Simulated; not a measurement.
# Run report: LiHf16Te48, single-point calculation (part 2 of 2)

LiHf16Te48 (defect cell, 65 atoms in the cell); DFT PBE, scalar-relativistic, plane waves, PAW, spin-polarised; cutoff 420 eV, 1×1×1 k-mesh, Gaussian smearing of 0.05 eV, collinear spins. The structure derives from a Materials Project entry.

## Output, continued
```
Per-site moments (μB) at R_I (Å): [(-3.7891511994726826e-8, 1.2077574724318727), (-7.100526722399354e-8, 1.205188264114989), (-5.3550588657034684e-8, 1.2081605737883958), (-5.358693222422962e-8, 1.2087012326144533), (-1.7091120477263142e-8, 1.2083009932403563), (-5.55806020028855e-8, 1.2090266490747765), (-2.579195938534814e-8, 1.2076082712654344), (-3.8716465489952074e-8, 1.20738596987302), (-4.2726259820356546e-8, 1.2187836445400748), (9.325633844115078e-9, 1.2046866430196408), (-3.038441807600836e-8, 1.2035885806669304), (1.844881958215143e-8, 1.207872181883102), (2.0494425263569867e-8, 1.2052134460195918), (-3.9241014632242854e-8, 1.2074655132288898), (-6.325148107125671e-8, 1.2025832241458287), (-1.2135950878408458e-8, 1.208603091914977), (6.128094688273003e-8, 1.1385873380935825), (2.412201192787809e-7, 1.2029743586506443), (1.327072056175887e-7, 1.1370868075170935), (2.3408618393230862e-7, 1.2046866430196408), (1.7094561169711213e-7, 1.2052134460195918), (2.613600216905553e-7, 1.20535920742704), (1.9558631423855337e-7, 1.2053280596972733), (2.4237023412237463e-7, 1.203209740372024), (3.414441955867621e-7, 1.2001807692212518), (3.196430926499663e-7, 1.2144384222950386), (3.6125902142058583e-7, 1.2080519360464763), (2.971668857415939e-7, 1.2012412084688464), (2.764248918155362e-7, 1.2020773406170835), (2.9118457589359426e-7, 1.2029908591887921), (3.1181370022469234e-7, 1.201234858032797), (2.745208263401792e-7, 1.202064936541276), (7.528591434045853e-7, 1.2230381043251297), (6.762111593103211e-7, 1.231580449513002), (8.269242006675395e-7, 1.2299876979526911), (7.195339250568379e-7, 1.2306215927384407), (8.357577804607317e-7, 1.2319435618342292), (7.554306578093905e-7, 1.22593701367782), (7.545455435348904e-7, 1.2255689766795979), (7.140979921320129e-7, 1.2280001872308655), (6.885198573757539e-8, 1.2272054257103704), (1.1873596732329449e-7, 1.227365576309599), (1.7558838794818382e-7, 1.2262972836794812), (1.2300158879273342e-7, 1.2199959368613544), (1.7114551450460897e-7, 1.2273955967707217), (1.409193919966968e-7, 1.2264511404246474), (1.9290522253576134e-7, 1.222675137626046), (1.1076365167006813e-7, 1.228661334244519), (2.249300172828043e-7, 1.2052526213555603), (1.398192026628811e-7, 1.1631829457620442), (2.9655363598609765e-7, 1.2065388942633382), (1.6367216523659653e-7, 1.2054139765542875), (2.434180670319208e-7, 1.2069931619284937), (2.1726049338053216e-7, 1.20535920742704), (2.66253305317982e-7, 1.2058540475613964), (5.620773866378985e-8, 1.1645582988959768), (3.9193649496932083e-7, 1.2001807692212518), (2.56755364705854e-7, 1.1038368657839255), (4.190392632937897e-7, 1.2080519360464763), (2.9678224182182855e-7, 1.2012412084688464), (3.706508332797769e-7, 1.2020773406170835), (3.521925755983191e-7, 1.2029908591887921), (4.4047195929287047e-7, 1.201234858032797), (3.1663831789998997e-7, 1.202064936541276), (4.1795586331666285e-8, 1.1038368657839255)]
Free energy (F): -586825.423423 eV
Harris-Foulkes:  -586825.423423 eV  (|F-HF|=1.68e-8)
Internal energy: -586825.378088 eV  (E = F + TS)
E sigma→0 (E₀):  -586825.400755 eV
Entropy (-TS):   -0.045335 eV (-0.697 meV/atom)
Fermi energy:    10.449481 eV
--- Per-component energies (eV) ---
  E_band       = -14425.417354
  E_kinetic    = 15415.828295
  E_local      = -187075.210831  (includes V_loc(G=0)·N_el)
  E_nonlocal   = -34838.452976
  E_hartree    = 98376.319077
  E_xc         = -10764.323505
  E_vxc        = -9257.396083  (∫ρ·V_xc dr)
  E_paw        = -334631.552022  (= ΣΔE_a)
  E_vpaw       = 4577.169487  (= ΣTr[D̂ρ^β])
  E_aug_tail   = -0.008583  (compensation charges beyond the density's cutoff)
  E_ewald      = -133307.977542
  E_smearing   = -0.045335  (= −TS)
  E_closure    = 0.000000  (closes the sum)
  Σ components = -586825.423423   (vs F -586825.423423, Δ=0.00e0)
--- Forces (eV/Å), atoms counted from 1 ---
  atom   1  Hf     0.00017335     0.00223913    -0.00177976
  atom   2  Hf    -0.00356248    -0.00037932     0.00052677
  atom   3  Hf    -0.00155227    -0.00367563    -0.00125805
  atom   4  Hf    -0.00427993     0.00023965     0.00009310
  atom   5  Hf    -0.00242205    -0.00039831    -0.00157138
  atom   6  Hf    -0.00259774    -0.00163568    -0.00034099
  atom   7  Hf    -0.00103577     0.00050131    -0.00116864
  atom   8  Hf    -0.00340263     0.00212991     0.00052558
  atom   9  Hf     0.00699398    -0.00000951     0.00185733
  atom  10  Hf     0.00390222    -0.00033413    -0.00307038
  atom  11  Hf    -0.00279192    -0.00248625    -0.00307693
  atom  12  Hf     0.00244615    -0.00028680    -0.00133729
  atom  13  Hf     0.00440195    -0.00083128     0.00265285
  atom  14  Hf     0.00549460     0.00204054    -0.00198015
  atom  15  Hf    -0.00224722     0.00301909    -0.00375607
  atom  16  Hf    -0.00000678    -0.00078630    -0.00501002
  atom  17  Te     0.00399320    -0.02079664     0.00380120
  atom  18  Te     0.00507743    -0.00186490    -0.00201678
  atom  19  Te     0.00722858     0.01824473     0.00458938
  atom  20  Te     0.00158013     0.00113856    -0.00195318
  atom  21  Te    -0.00153195    -0.00021421    -0.00210864
  atom  22  Te    -0.00026679    -0.00098662    -0.00415202
  atom  23  Te    -0.00481774     0.00447304    -0.00315984
  atom  24  Te     0.00308192     0.00110766    -0.00351779
  atom  25  Te    -0.00522855     0.00039592    -0.00399515
  atom  26  Te     0.00097894     0.00033769     0.00573527
  atom  27  Te    -0.00038630     0.00094032     0.00419105
  atom  28  Te    -0.00327484    -0.00177152     0.00044904
  atom  29  Te    -0.00122426    -0.00022870    -0.00114073
  atom  30  Te     0.00211741    -0.00122015     0.00440114
  atom  31  Te     0.00019480    -0.00237513     0.00243477
  atom  32  Te    -0.00494418     0.00218658     0.00051662
  atom  33  Te     0.00131809     0.00018340     0.00087218
  atom  34  Te     0.00183856     0.00069170    -0.00142628
  atom  35  Te    -0.00017720    -0.00151291    -0.00272180
  atom  36  Te     0.00133668    -0.00144550     0.00069138
  atom  37  Te     0.00209893     0.00040574    -0.00184086
  atom  38  Te     0.00023276    -0.00016860     0.00214408
  atom  39  Te     0.00392010     0.00060874     0.00262288
  atom  40  Te     0.00046004    -0.00003160     0.00025936
  atom  41  Te    -0.00246631     0.00039591     0.01201297
  atom  42  Te    -0.00009769     0.00066827     0.00654520
  atom  43  Te    -0.00194832    -0.00342100     0.00213526
  atom  44  Te    -0.00147490    -0.00143016     0.00209094
  atom  45  Te    -0.00269738     0.00015570    -0.00441218
  atom  46  Te    -0.00171816     0.00054255     0.00530814
  atom  47  Te    -0.00180342     0.00368649    -0.00123702
  atom  48  Te     0.00114341    -0.00012119    -0.00241514
  atom  49  Te     0.00180253    -0.00083313    -0.00578788
  atom  50  Te    -0.00638383     0.00324633    -0.00274610
  atom  51  Te    -0.00034100    -0.00137076    -0.00176229
  atom  52  Te     0.00055339     0.00107705    -0.00341645
  atom  53  Te     0.00108696     0.00190922    -0.00222932
  atom  54  Te     0.00055207    -0.00396505    -0.00326618
  atom  55  Te     0.00352850    -0.00040980    -0.00608106
  atom  56  Te    -0.00484935     0.00217738    -0.00424866
  atom  57  Te     0.00507003    -0.00022073     0.00321575
  atom  58  Te    -0.00725977     0.00144203     0.01738794
  atom  59  Te    -0.00233652     0.00118686    -0.00191127
  atom  60  Te     0.00433854    -0.00199186     0.00372107
  atom  61  Te     0.00210455    -0.00014296     0.00555570
  atom  62  Te    -0.00343377     0.00005497     0.00035992
  atom  63  Te    -0.00271309    -0.00066405     0.00160352
  atom  64  Te     0.00474767     0.00176628     0.00483366
  atom  65  Li     0.00148342    -0.00120458    -0.01147054
  max |Σ_I F_I| component: 2.33e-4 eV/Å
--- Band table (eV) ---
  k-point 0 ↑: bands = ["-51.9349", "-51.9313", "-51.9262", "-51.9257", "-51.9238", "-51.9163", "-51.8866", "-51.8862", "-51.8582", "-51.8565", ... 503 levels left out ..., "7.7779", "7.8089", "7.8539", "7.8560", "7.9003", "8.0012", "8.0137", "8.2338", "8.3099", "8.3232", "8.3642", "8.4113", "8.4292", "8.4443", "8.4600", "8.4643", "8.5162", "8.5396", "8.5631", "8.5829", "8.5922", "8.6156", "8.6351", "8.6451", "8.6585", "8.6651", "8.6722", "8.6931", "8.7190",
      "8.7202", "8.7508", "8.7678", "8.8319", "8.8435", "8.8721", "8.8788", "8.9006", "8.9312", "8.9519", "9.0981", "9.1118", "9.1137", "9.1703", "9.2006", "9.2184", "9.2294", "9.2312", "9.3550", "9.3836", "9.4140", "9.4249", "9.4422", "9.4513", "9.4605", "9.4730", "9.4818", "9.5848", "9.6054", "9.6179", "9.6303", "9.6467", "9.6563", "9.7341", "9.7578", "9.8614", "9.8690", "9.9146", "9.9301", "10.0156",
      "10.0361", "10.0788", "10.0923", "10.1083", "10.1231", "10.1672", "10.2494", "10.3003", "10.3150", "10.3810", "10.4097", "10.4352", "10.7457", "10.8009", "11.0717", "11.4059", "11.7095", "11.7320", "11.7952", "12.1358", "12.1501", "12.2008", "12.2101", "12.4171", "12.4470", "12.4778", "12.4902", "12.5147", "12.5423", "12.5631", "12.5696", "12.5833", "12.6382", "12.6554", "12.7148", "12.7400", "12.7434", "12.7607", "12.7699", "12.7870",
      "12.8433", "12.8731", "12.9277", "12.9467", "12.9917", "13.0027", "13.0289", "13.0398", "13.0546", "13.1019", "13.1289", "13.1358", "13.1533", "13.1648", "13.1874", "13.2214", "13.2656", "13.2676", "13.4114", "13.4201", "13.4480", "13.5020", "13.5118", "13.5342", "13.5458", "13.5874", "13.6741", "13.6875", "13.7127", "13.7610", "13.7994", "13.8439", "13.8622", "13.8695", "13.8865", "13.9432", "13.9554", "13.9584", "13.9933", "14.0081",
      "14.0177", "14.0524", "14.0759", "14.1728", "14.2675", "14.2806", "14.3287", "14.3493", "14.3710", "14.4287", "14.4611", "14.5090", "14.5777", "14.6167", "14.6951", "14.7006", "14.7279", "14.7363", "14.7549", "14.8641", "14.9151", "14.9505", "14.9624", "15.0369", "15.0529", "15.0827", "15.1102", "15.1410", "15.1438", "15.1766", "15.1983", "15.2214", "15.2639", "15.2653", "15.2705", "15.3816", "15.5346", "15.5736", "15.6091", "15.6131",
      "15.6221", "15.6350", "15.6433", "15.6471", "15.7311", "15.7403", "15.8381", "16.0845", "16.1669", "16.3165", "16.3549"]
  k-point 0 ↓: bands = ["-51.9349", "-51.9313", "-51.9262", "-51.9257", "-51.9238", "-51.9163", "-51.8866", "-51.8862", "-51.8582", "-51.8565", ... 503 levels left out ..., "7.7779", "7.8089", "7.8539", "7.8560", "7.9003", "8.0012", "8.0137", "8.2338", "8.3099", "8.3232", "8.3642", "8.4113", "8.4292", "8.4443", "8.4600", "8.4643", "8.5162", "8.5396", "8.5631", "8.5829", "8.5922", "8.6156", "8.6351", "8.6451", "8.6585", "8.6651", "8.6722", "8.6931", "8.7190",
      "8.7202", "8.7508", "8.7678", "8.8319", "8.8435", "8.8721", "8.8788", "8.9006", "8.9312", "8.9519", "9.0981", "9.1118", "9.1137", "9.1703", "9.2006", "9.2184", "9.2294", "9.2312", "9.3550", "9.3836", "9.4140", "9.4249", "9.4422", "9.4513", "9.4605", "9.4730", "9.4818", "9.5848", "9.6054", "9.6179", "9.6303", "9.6467", "9.6563", "9.7341", "9.7578", "9.8614", "9.8690", "9.9146", "9.9301", "10.0156",
      "10.0361", "10.0788", "10.0923", "10.1083", "10.1231", "10.1672", "10.2494", "10.3003", "10.3150", "10.3810", "10.4097", "10.4352", "10.7457", "10.8009", "11.0717", "11.4059", "11.7095", "11.7320", "11.7952", "12.1358", "12.1501", "12.2008", "12.2101", "12.4171", "12.4470", "12.4778", "12.4902", "12.5147", "12.5423", "12.5631", "12.5696", "12.5833", "12.6382", "12.6554", "12.7148", "12.7400", "12.7434", "12.7607", "12.7699", "12.7870",
      "12.8433", "12.8731", "12.9277", "12.9467", "12.9917", "13.0027", "13.0289", "13.0398", "13.0546", "13.1019", "13.1289", "13.1358", "13.1533", "13.1648", "13.1874", "13.2214", "13.2656", "13.2676", "13.4114", "13.4201", "13.4480", "13.5020", "13.5118", "13.5342", "13.5458", "13.5874", "13.6741", "13.6875", "13.7127", "13.7610", "13.7994", "13.8439", "13.8622", "13.8695", "13.8865", "13.9432", "13.9554", "13.9584", "13.9933", "14.0081",
      "14.0177", "14.0524", "14.0759", "14.1728", "14.2675", "14.2806", "14.3287", "14.3493", "14.3710", "14.4287", "14.4611", "14.5090", "14.5777", "14.6167", "14.6951", "14.7006", "14.7279", "14.7363", "14.7549", "14.8641", "14.9151", "14.9505", "14.9624", "15.0369", "15.0529", "15.0827", "15.1102", "15.1410", "15.1438", "15.1766", "15.1983", "15.2214", "15.2639", "15.2653", "15.2705", "15.3816", "15.5346", "15.5736", "15.6091", "15.6131",
      "15.6221", "15.6350", "15.6433", "15.6471", "15.7311", "15.7403", "15.8381", "16.0845", "16.1669", "16.3165", "16.3549"]
--- Löwdin populations: 65 sites ---
  site symbol       q [e]    m [muB]
     0     Hf     25.6652    -0.0000
     1     Hf     25.6686    -0.0000
     2     Hf     25.6666    -0.0000
     3     Hf     25.6677    -0.0000
     4     Hf     25.6673    -0.0000
     5     Hf     25.6686    -0.0000
     6     Hf     25.6665    -0.0000
     7     Hf     25.6678    -0.0000
     8     Hf     25.6577    -0.0000
     9     Hf     25.6645    -0.0000
    10     Hf     25.6641    -0.0000
    11     Hf     25.6723    -0.0000
    12     Hf     25.6727    -0.0000
    13     Hf     25.6657    -0.0000
    14     Hf     25.6620    -0.0000
    15     Hf     25.6601    -0.0000
    16     Te     16.1108     0.0000
    17     Te     16.0165     0.0000
    18     Te     16.1098     0.0000
    19     Te     16.0113     0.0000
    20     Te     16.0150     0.0000
    21     Te     16.0113     0.0000
    22     Te     16.0166     0.0000
    23     Te     16.0157     0.0000
    24     Te     16.0138     0.0000
    25     Te     16.0506     0.0000
    26     Te     16.0218     0.0000
    27     Te     16.0125     0.0000
    28     Te     16.0138     0.0000
    29     Te     16.0189     0.0000
    30     Te     16.0288     0.0000
    31     Te     16.0117     0.0000
    32     Te     16.0761     0.0000
    33     Te     16.0653     0.0000
    34     Te     16.0713     0.0000
    35     Te     16.0614     0.0000
    36     Te     16.0657     0.0000
    37     Te     16.0633     0.0000
    38     Te     16.0703     0.0000
    39     Te     16.0674     0.0000
    40     Te     16.0931     0.0000
    41     Te     16.0779     0.0000
    42     Te     16.0808     0.0000
    43     Te     16.0712     0.0000
    44     Te     16.0741     0.0000
    45     Te     16.0707     0.0000
    46     Te     16.0828     0.0000
    47     Te     16.0721     0.0000
    48     Te     16.0355     0.0000
    49     Te     16.1092     0.0000
    50     Te     16.0351     0.0000
    51     Te     16.0348     0.0000
    52     Te     16.0300     0.0000
    53     Te     16.0338     0.0000
    54     Te     16.0303     0.0000
    55     Te     16.1108     0.0000
    56     Te     16.0301     0.0000
    57     Te     16.1053     0.0000
    58     Te     16.0362     0.0000
    59     Te     16.0341     0.0000
    60     Te     16.0330     0.0000
    61     Te     16.0337     0.0000
    62     Te     16.0413     0.0000
    63     Te     16.0354     0.0000
    64     Li      2.4169     0.0000
  spilling = 0.002961 (of n_electrons = 1187.000000)
--- Bader charges: 65 sites ---
  site symbol  charge [e]  shift [e]    m [muB]
     0     Hf      1.6297     0.0002     0.0000
     1     Hf      1.6300     0.0002     0.0000
     2     Hf      1.6296     0.0002     0.0000
     3     Hf      1.6298     0.0002     0.0000
     4     Hf      1.6297     0.0002     0.0000
     5     Hf      1.6280     0.0002     0.0000
     6     Hf      1.6298     0.0002     0.0000
     7     Hf      1.6286     0.0002     0.0000
     8     Hf      1.6283     0.0001     0.0000
     9     Hf      1.6290     0.0002     0.0000
    10     Hf      1.6295     0.0002     0.0000
    11     Hf      1.6248     0.0002     0.0000
    12     Hf      1.6249     0.0002     0.0000
    13     Hf      1.6284     0.0002     0.0000
    14     Hf      1.6305     0.0002     0.0000
    15     Hf      1.6267     0.0001     0.0000
    16     Te     -0.6000     0.0000     0.0000
    17     Te     -0.4522     0.0001     0.0000
    18     Te     -0.6008     0.0000     0.0000
    19     Te     -0.4609     0.0001     0.0000
    20     Te     -0.4626     0.0001     0.0000
    21     Te     -0.4600     0.0001     0.0000
    22     Te     -0.4623     0.0001     0.0000
    23     Te     -0.4510     0.0001     0.0000
    24     Te     -0.4590     0.0001     0.0000
    25     Te     -0.4857     0.0001     0.0000
    26     Te     -0.4679     0.0001     0.0000
    27     Te     -0.4595     0.0001     0.0000
    28     Te     -0.4604     0.0001     0.0000
    29     Te     -0.4627     0.0001     0.0000
    30     Te     -0.4671     0.0001     0.0000
    31     Te     -0.4602     0.0001     0.0000
    32     Te     -0.7225     0.0000     0.0000
    33     Te     -0.7250     0.0000     0.0000
    34     Te     -0.7214     0.0000     0.0000
    35     Te     -0.7242     0.0000     0.0000
    36     Te     -0.7205     0.0000     0.0000
    37     Te     -0.7193     0.0000     0.0000
    38     Te     -0.7203     0.0000     0.0000
    39     Te     -0.7204     0.0000     0.0000
    40     Te     -0.7465     0.0000     0.0000
    41     Te     -0.7402     0.0000     0.0000
    42     Te     -0.7293     0.0000     0.0000
    43     Te     -0.7336     0.0000     0.0000
    44     Te     -0.7236     0.0000     0.0000
    45     Te     -0.7385     0.0000     0.0000
    46     Te     -0.7301     0.0000     0.0000
    47     Te     -0.7348     0.0000     0.0000
    48     Te     -0.4449     0.0000     0.0000
    49     Te     -0.5714     0.0001     0.0000
    50     Te     -0.4459     0.0000     0.0000
    51     Te     -0.4498     0.0001     0.0000
    52     Te     -0.4520     0.0001     0.0000
    53     Te     -0.4507     0.0001     0.0000
    54     Te     -0.4510     0.0001     0.0000
    55     Te     -0.5720     0.0001     0.0000
    56     Te     -0.4399     0.0000     0.0000
    57     Te     -0.6286     0.0001     0.0000
    58     Te     -0.4472     0.0000     0.0000
    59     Te     -0.4489     0.0001     0.0000
    60     Te     -0.4437     0.0000     0.0000
    61     Te     -0.4485     0.0001     0.0000
    62     Te     -0.4531     0.0000     0.0000
    63     Te     -0.4486     0.0001     0.0000
    64     Li      0.8615     0.0006     0.0000
  estimated error of the sums over rays = 6.3e-4 e
```

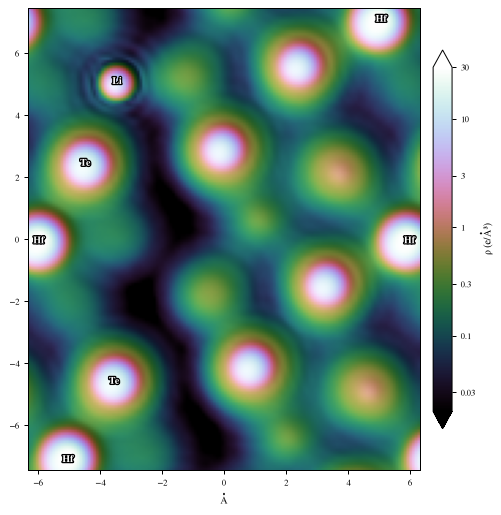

**Figure 1.** Valence charge density (pseudo) on the (010) plane of the calculation cell. Atoms in the plane: Hf, Te and Li. Hf–Te (2.94 Å): ρ at the midpoint is about 0.32 e/Å³. Li–Te (2.82 Å): the density is about 0.21 e/Å³ at the midpoint. Hf–Te (2.95 Å): the density is about 0.33 e/Å³ at the midpoint. Away from the nuclei the density in this plane falls to 0.01 e/Å³ at its lowest. In a PAW calculation such maps are meaningful between the atoms, not at the nuclei.

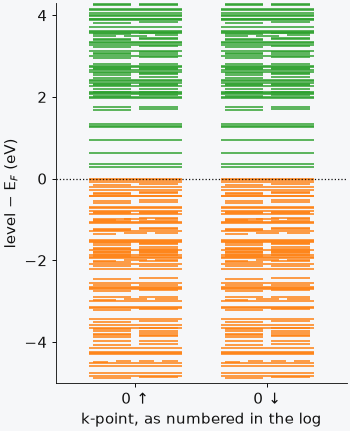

**Figure 2.** Kohn–Sham levels near the Fermi level (dotted) at the few k-points that the log prints; levels within 0.02 eV of each other stand side by side. The system is metallic on the full mesh.

Cost: the run behind this (65 atoms in its input) took 2.9 min of wall time on 8 threads of Intel Xeon Platinum 8488C (Sapphire Rapids), with a peak memory of 6.4 GiB. Command: `dft run input.yaml --threads 8 --pin off --max-ram 16384MiB --backend cpu --events-out ev --progress --plain --runs-dir out`. The host was shared with other jobs. The program was a development build.
